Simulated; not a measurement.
System: InRh, space group Pm-3m (No. 221).

The given structure:
```cif
data_structure
_symmetry_space_group_name_H-M 'P 1'
_symmetry_Int_Tables_number 1
_cell_length_a 3.1960
_cell_length_b 3.1960
_cell_length_c 3.1960
_cell_angle_alpha 90.000
_cell_angle_beta 90.000
_cell_angle_gamma 90.000
_cell_volume 32.65
loop_
_atom_site_label
_atom_site_type_symbol
_atom_site_fract_x
_atom_site_fract_y
_atom_site_fract_z
_atom_site_occupancy
In1 In 0.50000 0.50000 0.50000 1
Rh1 Rh 0.00000 0.00000 0.00000 1
```

Method: periodic Kohn-Sham DFT of a crystal at fixed atoms, scaled to the stated factor times the given cell; pressure positive in compression. Level: PBEsol.

method all-electron PAW; relativity scalar; k mesh 10×10×10; occupations Fermi–Dirac; smearing width 0.03 eV; nucleus Gaussian.

V(given) is 16.32 Å³/atom.

Predict the pressure against V/V(given). The V/V(given) takes the values 0.94, 0.98, 1.00, 1.01, 1.04.

The pressure falls from 11.1 GPa at V/V(given) 0.94 to −7.0 GPa at 1.04, and changes sign near 0.99. The volume at zero pressure from a fit of the pressures is 16.2 Å³/atom. The bulk modulus from that fit is 175 GPa.

| V/V(given) | pressure (GPa) |
| --- | --- |
| 0.94 | 11.1 |
| 0.98 | 2.5 |
| 1.00 | −1.1 |
| 1.01 | −2.7 |
| 1.04 | −7.0 |

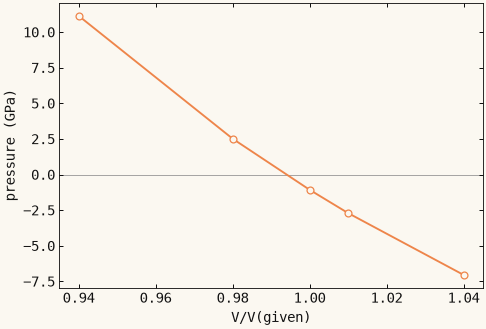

Time and hardware: 5 timed runs behind this (inputs of 2 atoms) took 17 to 31 s of wall time each (median 19 s), on one thread of Intel Xeon Platinum 8259CL (Skylake/Cascade Lake). Launch command: `dft run input.yaml --threads 1 --pin off --max-ram 3072MiB --backend cpu --events-out ev --progress --plain --runs-dir out`. The hosts were shared with other jobs. The program was a development build.
